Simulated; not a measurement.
Run report: Ti₅Si₃, field-gradient calculation

Ti₅Si₃ (P6₃/mcm, 16 atoms in the cell), computed with DFT, PBE, plane waves, PAW, no spin polarisation.

The structure derives from an entry of the Crystallography Open Database. Some settings of this run were made unusual or wrong on purpose.

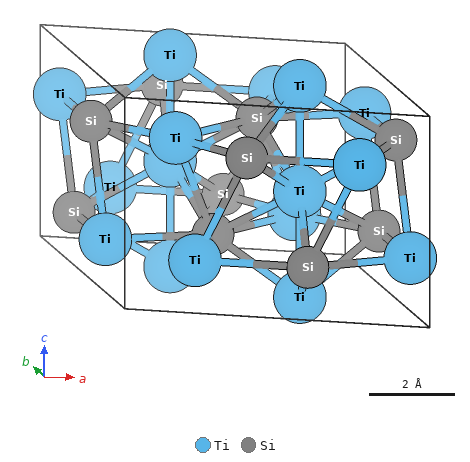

The structure as given in the input (ball-and-stick view of the cell of the calculation, seen slightly off an axis).

## The input
```yaml
crystal:
  lattice:
    - [7.4650001562, 0.0, 0.0]
    - [-3.7325000781, 6.4648797745, 0.0]
    - [0.0, 0.0, 5.162]
  atoms:
    - { symbol: Ti, position: [0.3333333333, 0.6666666667, 0.0] }
    - { symbol: Ti, position: [0.6666666667, 0.3333333333, 0.5] }
    - { symbol: Ti, position: [0.6666666667, 0.3333333333, 0.0] }
    - { symbol: Ti, position: [0.3333333333, 0.6666666667, 0.5] }
    - { symbol: Ti, position: [0.23, 0.0, 0.25] }
    - { symbol: Ti, position: [0.23, 0.23, 0.75] }
    - { symbol: Ti, position: [0.0, 0.23, 0.25] }
    - { symbol: Ti, position: [0.77, 0.0, 0.75] }
    - { symbol: Ti, position: [0.77, 0.77, 0.25] }
    - { symbol: Ti, position: [0.0, 0.77, 0.75] }
    - { symbol: Si, position: [0.6, 0.0, 0.25] }
    - { symbol: Si, position: [0.6, 0.6, 0.75] }
    - { symbol: Si, position: [0.0, 0.6, 0.25] }
    - { symbol: Si, position: [0.4, 0.0, 0.75] }
    - { symbol: Si, position: [0.4, 0.4, 0.25] }
    - { symbol: Si, position: [0.0, 0.4, 0.75] }
kpoints:
  mp_grid: { grid: [1, 1, 1] }
scf:
  occupations: { method: fermi_dirac, width: 0.05 }
  max_iter: 50
hamiltonian:
  xc: pbe
  pseudopotentials: { kind: paw }
output:
  forces: true
  stress: true
  populations: true
  efg: { quadrupole_moments_barn: { Ti: 0.247 }, contact_densities: true }
```

Machine: 4 threads of AMD EPYC (Zen 5), 64 GiB of memory available, shared host.

Command:
```bash
dft run input.yaml --threads 4 --pin off --max-ram 8192MiB --backend cpu --events-out ev --progress --plain --runs-dir out
```

## What the program printed
```
Engine: dft, x86_64-unknown-linux-gnu
Pseudopotentials: kind: paw
Pseudopotential: Ti, paw, valence charge 12, recommended cutoff 420 eV (normal), Ti.paw
Pseudopotential: Si, paw, valence charge 4, recommended cutoff 420 eV (normal), Si.paw
Functional definition: PBE
  parameter kappa = 0.804
  parameter beta = 0.06672455060314922
  exchange = pbe_x(kappa = kappa, mu = beta*pi^2/3)
  correlation = pbe_c(beta = beta)
Crystal: 16 atoms, lattice volume = 249.120 Å³
Basis set: ecut = 420 eV, 4877 PW (Γ), exchange–correlation on 100×100×72 points (8 copies of the dense FFT grid, shifted against one another)
Bands: 88, of which v1, the nominal top of the filled ones, is band 72 counted from 1 (71 counted from 0)
Symmetry: 24 space group operations
Space group: P63/mcm (ITA 193), of the structure as read, at distance tolerance 6.3e-5 Å
k-points: 1
Non-local potential: Ti, projectors of the file, l = 0: 3, l = 1: 2, l = 2: 3, l = 3: 1
Non-local potential: Si, projectors of the file, l = 0: 2, l = 1: 2, l = 2: 2
PAW form: soft (Blöchl's): semilocal exchange-correlation on the pseudo side does not see the compensation charge
PAW one-centre angular grid: Ti, 590 points (default); XC on 64 Gauss nodes
PAW one-centre angular grid: Si, 110 points (default); XC on 64 Gauss nodes
Initial density: superposition of atomic densities (neutral atoms: chi_scale 0, normalization atom), corrected by the library's trained network
Initial wavefunctions: pseudopotential atomic-orbital guess
Functional: x = pbe(κ = 0.804, μ = 0.2195149727645171), c = pbe(β = 0.06672455060314922)
SCF iter   1: F=—  HF=-28826.441110 eV  |F-HF|=—  |Δ(HF+E_count)|=         —  Δρ=2.73e-2  dr2=4.31e0  ethr=1.77e-3  ⟨swp⟩=6.0  Hψ=337  notcnv=0
preconditioner: auto → Resta (q_TF=auto, 2.490 Å⁻¹)  ε∞=19.8  [insulator: Δε(μ)=0.382 eV  Ē_g=4.347 eV  σ=0.050 eV  W_gap=0.96  n_scr=58 (ndim 8)  ℏωp=18.8 eV  f_vac=0.000  D(μ)=3.89/eV (n_scr^D=20)  ε∞_Penn≈19.8]
SCF iter   2: F=—  HF=-28826.078767 eV  |F-HF|=—  |Δ(HF+E_count)|=   3.62e-1  Δρ=1.21e-2  dr2=6.08e-1  ethr=1.77e-3  ⟨swp⟩=2.0  Hψ=110  notcnv=0  defer=2
SCF iter   3: F=—  HF=-28826.028315 eV  |F-HF|=—  |Δ(HF+E_count)|=   5.05e-2  Δρ=1.03e-2  dr2=6.36e-1  ethr=4.22e-4  ⟨swp⟩=2.0  Hψ=113  notcnv=0  defer=3
SCF iter   4: F=—  HF=-28826.022270 eV  |F-HF|=—  |Δ(HF+E_count)|=   6.04e-3  Δρ=6.06e-3  dr2=1.86e-1  ethr=4.22e-4  ⟨swp⟩=2.0  Hψ=112  notcnv=0  defer=3
SCF iter   5: F=—  HF=-28826.015740 eV  |F-HF|=—  |Δ(HF+E_count)|=   6.53e-3  Δρ=4.92e-3  dr2=1.67e-1  ethr=1.29e-4  ⟨swp⟩=2.0  Hψ=95  notcnv=0  defer=3
SCF iter   6: F=—  HF=-28826.009505 eV  |F-HF|=—  |Δ(HF+E_count)|=   6.24e-3  Δρ=3.55e-3  dr2=8.46e-2  ethr=1.16e-4  ⟨swp⟩=1.0  Hψ=85  notcnv=0  defer=3
SCF iter   7: F=—  HF=-28826.005036 eV  |F-HF|=—  |Δ(HF+E_count)|=   4.47e-3  Δρ=1.00e-3  dr2=6.87e-3  ethr=5.88e-5  ⟨swp⟩=1.0  Hψ=85  notcnv=0  defer=3
SCF iter   8: F=—  HF=-28826.004738 eV  |F-HF|=—  |Δ(HF+E_count)|=   2.97e-4  Δρ=4.09e-4  dr2=1.19e-3  ethr=4.77e-6  ⟨swp⟩=1.0  Hψ=85  notcnv=0  defer=3
SCF iter   9: F=—  HF=-28826.004691 eV  |F-HF|=—  |Δ(HF+E_count)|=   4.69e-5  Δρ=3.99e-5  dr2=9.54e-6  ethr=8.26e-7  ⟨swp⟩=1.0  Hψ=85  notcnv=0  defer=3
SCF iter  10: F=—  HF=-28826.004624 eV  |F-HF|=—  |Δ(HF+E_count)|=   6.69e-5  Δρ=4.87e-6  dr2=1.18e-7  ethr=6.62e-9  ⟨swp⟩=2.0  Hψ=99  notcnv=0  defer=3
SCF iter  11: F=-28826.004624 eV  HF=-28826.004624 eV  |F-HF|=4.21e-9  |Δ(HF+E_count)|=  2.87e-10  Δρ=1.34e-6  dr2=5.75e-9  ethr=6.94e-11  ⟨swp⟩=11.0  Hψ=287  notcnv=0
SCF 1 converged in 11 iterations: F = -28826.004624 eV  dr2 = 5.75e-9
  greatest PAW one-centre occupation: 0.999 electrons in one spin orbital (limit 2), on the Ti atom at site 3 (counted from 0), in its partial waves of l = 0
```

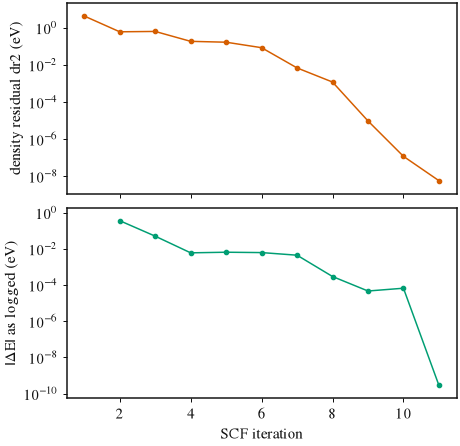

Convergence of the self-consistent field: density residual dr2 and size of the energy change against the SCF iteration. The residual falls almost steadily, with no more than small rises.

```
SCF converged after 11 iterations
Free energy (F): -28826.004624 eV
Harris-Foulkes:  -28826.004624 eV  (|F-HF|=4.21e-9)
Internal energy: -28825.834089 eV  (E = F + TS)
E sigma→0 (E₀):  -28825.919357 eV
Entropy (-TS):   -0.170535 eV (-10.658 meV/atom)
Fermi energy:    12.545740 eV
--- Per-component energies (eV) ---
  E_band       = -1476.041772
  E_kinetic    = 2976.308921
  E_local      = -9100.888470  (includes V_loc(G=0)·N_el)
  E_nonlocal   = 229.139317
  E_hartree    = 3828.151002
  E_xc         = -1317.516649
  E_vxc        = -1515.860835  (∫ρ·V_xc dr)
  E_paw        = -13550.985644  (= ΣΔE_a)
  E_vpaw       = -1721.041079  (= ΣTr[D̂ρ^β])
  E_aug_tail   = 0.001329  (compensation charges beyond the density's cutoff)
  E_ewald      = -11890.043895
  E_smearing   = -0.170535  (= −TS)
  E_closure    = -0.000000  (closes the sum)
  Σ components = -28826.004624   (vs F -28826.004624, Δ=0.00e0)
--- Forces (eV/Å), atoms counted from 1 ---
  atom   1  Ti     0.00000000     0.00000000    -0.00000000
  atom   2  Ti    -0.00000000    -0.00000000    -0.00000000
  atom   3  Ti    -0.00000000    -0.00000000     0.00000000
  atom   4  Ti     0.00000000     0.00000000     0.00000000
  atom   5  Ti     1.91521919     0.00000000     0.00000000
  atom   6  Ti     0.95760960     1.65862847     0.00000000
  atom   7  Ti    -0.95760960     1.65862847     0.00000000
  atom   8  Ti    -1.91521919     0.00000000     0.00000000
  atom   9  Ti    -0.95760960    -1.65862847     0.00000000
  atom  10  Ti     0.95760960    -1.65862847     0.00000000
  atom  11  Si    -0.58431477     0.00000000     0.00000000
  atom  12  Si    -0.29215739    -0.50603144     0.00000000
  atom  13  Si     0.29215739    -0.50603144     0.00000000
  atom  14  Si     0.58431477     0.00000000     0.00000000
  atom  15  Si     0.29215739     0.50603144     0.00000000
  atom  16  Si    -0.29215739     0.50603144     0.00000000
  max |Σ_I F_I| component: 2.22e-16 eV/Å
--- Stress (GPa, compression-positive) ---
       -3.817137       0.000000       0.000000
        0.000000      -3.817137       0.000000
        0.000000       0.000000      -6.621370
  P = ⅓ Tr σ = -4.7519 GPa (-47.519 kbar)
--- PAW observables at the nuclei: V_zz in 10²¹ V/m², potentials from the cell's mean, atoms counted from 1 ---
  atom   1  Ti V_zz =    -3.645231   η = 0.0000   by run symmetry: allowed   C_q = -21.7709 MHz
            electrostatic potential = -2531.588406 V   contact ρ = 56787.012918 e/Å³
  atom   2  Ti V_zz =    -3.645231   η = 0.0000   by run symmetry: allowed   C_q = -21.7709 MHz
            electrostatic potential = -2531.588406 V   contact ρ = 56787.012918 e/Å³
  atom   3  Ti V_zz =    -3.645231   η = 0.0000   by run symmetry: allowed   C_q = -21.7709 MHz
            electrostatic potential = -2531.588406 V   contact ρ = 56787.012918 e/Å³
  atom   4  Ti V_zz =    -3.645231   η = 0.0000   by run symmetry: allowed   C_q = -21.7709 MHz
            electrostatic potential = -2531.588406 V   contact ρ = 56787.012918 e/Å³
  atom   5  Ti V_zz =    +6.639078   η = 0.4733   by run symmetry: allowed   C_q = +39.6514 MHz
            electrostatic potential = -2530.615730 V   contact ρ = 56782.998003 e/Å³
  atom   6  Ti V_zz =    +6.639078   η = 0.4733   by run symmetry: allowed   C_q = +39.6514 MHz
            electrostatic potential = -2530.615730 V   contact ρ = 56782.998003 e/Å³
  atom   7  Ti V_zz =    +6.639078   η = 0.4733   by run symmetry: allowed   C_q = +39.6514 MHz
            electrostatic potential = -2530.615730 V   contact ρ = 56782.998003 e/Å³
  atom   8  Ti V_zz =    +6.639078   η = 0.4733   by run symmetry: allowed   C_q = +39.6514 MHz
            electrostatic potential = -2530.615730 V   contact ρ = 56782.998003 e/Å³
  atom   9  Ti V_zz =    +6.639078   η = 0.4733   by run symmetry: allowed   C_q = +39.6514 MHz
            electrostatic potential = -2530.615730 V   contact ρ = 56782.998003 e/Å³
  atom  10  Ti V_zz =    +6.639078   η = 0.4733   by run symmetry: allowed   C_q = +39.6514 MHz
            electrostatic potential = -2530.615730 V   contact ρ = 56782.998003 e/Å³
  atom  11  Si V_zz =    -4.344443   η = 0.3887   by run symmetry: allowed
            electrostatic potential = -1365.039045 V   contact ρ = 12811.021078 e/Å³
  atom  12  Si V_zz =    -4.344443   η = 0.3887   by run symmetry: allowed
            electrostatic potential = -1365.039045 V   contact ρ = 12811.021078 e/Å³
  atom  13  Si V_zz =    -4.344443   η = 0.3887   by run symmetry: allowed
            electrostatic potential = -1365.039045 V   contact ρ = 12811.021078 e/Å³
  atom  14  Si V_zz =    -4.344443   η = 0.3887   by run symmetry: allowed
            electrostatic potential = -1365.039045 V   contact ρ = 12811.021078 e/Å³
  atom  15  Si V_zz =    -4.344443   η = 0.3887   by run symmetry: allowed
            electrostatic potential = -1365.039045 V   contact ρ = 12811.021078 e/Å³
  atom  16  Si V_zz =    -4.344443   η = 0.3887   by run symmetry: allowed
            electrostatic potential = -1365.039045 V   contact ρ = 12811.021078 e/Å³
--- Band table (eV) ---
  k-point 0: bands = ["-44.2397", "-44.2059", "-44.2059", "-44.2015", "-44.1872", "-44.1872", "-43.5120", "-43.5118", "-43.3605", "-43.3603", "-20.7466", "-20.6951", "-20.6621", "-20.5770", "-20.5770", "-20.5751", "-20.5751", "-20.5576", "-20.5576", "-20.4506", "-20.4506", "-20.4065", "-20.3198", "-20.3198", "-20.2788", "-20.2788", "-20.2632", "-20.2076", "-20.0999", "-20.0757", "-19.8744", "-19.8744", "-19.8699", "-19.8699", "-19.7497", "-19.7497", "-19.7455", "-19.7455", "-19.1045", "-19.1044", "2.5894", "4.4457", "4.4457", "5.7936", "5.7936", "6.2652", "7.7772", "8.3476", "8.8373", "9.1156", "9.1156", "9.6278", "9.6278", "9.6590", "9.6590", "10.5504", "10.5504", "10.7978", "11.0820", "11.1619", "11.1805", "11.1805", "11.4960", "11.4960", "11.5619", "11.5619", "11.7738", "11.8096", "11.8726", "12.2919", "12.2919", "12.5057", "12.6331", "12.6633", "12.6633", "13.1378", "13.1378", "13.2621", "13.6643", "13.8613", "13.8613", "14.3838", "14.3838", "14.3861", "14.3861", "14.8205", "14.8205", "14.8664"]
--- Löwdin populations: 16 sites ---
  site symbol       q [e]
     0     Ti     11.5157
     1     Ti     11.5157
     2     Ti     11.5157
     3     Ti     11.5157
     4     Ti     11.5581
     5     Ti     11.5581
     6     Ti     11.5581
     7     Ti     11.5581
     8     Ti     11.5581
     9     Ti     11.5581
    10     Si      4.5363
    11     Si      4.5363
    12     Si      4.5363
    13     Si      4.5363
    14     Si      4.5363
    15     Si      4.5363
  spilling = 0.009520 (of n_electrons = 144.000000)
```

## What the run reported

```tsv
quantity	value
outcome	converged
space group (tolerance 0.01 Å)	P6₃/mcm (193)
electrons treated	144
free energy	−28826.0046 eV
Fermi energy	12.546 eV
pressure	−4.75 GPa
field gradient V_zz (10²¹ V/m²)	Ti −3.65, Ti −3.65, Ti −3.65, Ti −3.65, Ti 6.64, Ti 6.64, Ti 6.64, Ti 6.64 (the first 8 of 16 sites)
largest force (length of the vector)	1.915 eV/Å
wall time	0.98 s (CPU time 2.5 s)
peak memory	0.52 GiB
```

## Diagnosis

The input was spoiled on purpose: one k-point for a small cell (`kpoints.mp_grid.grid`). One point cannot sample the zone of a small cell. The program still converged; that alone doesn't make its numbers results for the intended system.
